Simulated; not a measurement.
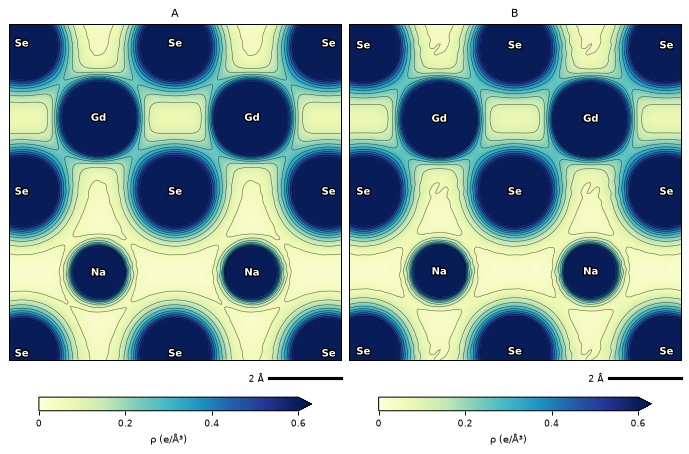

NaGdSe2. The valence pseudo-density of two cells that differ in size, on the (110) plane of each (indices in the axes of the calculation cell), at one length scale and on one colour scale; one has 26.6 and the other 27.6 Å³ an atom.

Space group R-3m; a cell that goes back to a database of computed crystals (as listed there, or changed since), not necessarily the ambient phase; spin-polarised.

Computed with Kohn-Sham DFT of a periodic cell, PBE, built-in PAW.

In a PAW calculation such maps are meaningful between the atoms, not at the nuclei.

Which panel shows the smaller cell, and what does the compression change?

Answer. Panel B is the smaller cell, by 4 % in volume. From the larger cell to the smaller, the shortest Na–Se contact goes from 3.09 to 3.05 Å, and the density at its midpoint from 0.11 to 0.12 e/Å³; Gd–Se goes from 2.96 to 2.92 Å; the pressure goes from −1.9 to −0.2 GPa; the Kohn–Sham gap goes from 1.2 eV to 1.3 eV.

Of two timed runs behind this (PBE single point; inputs of 4 atoms), the shorter took 34 s of wall time and the longer 40 s, on one thread of Intel Xeon at 2.3 GHz. The hosts were shared, so the times are rough. The program was a development build.
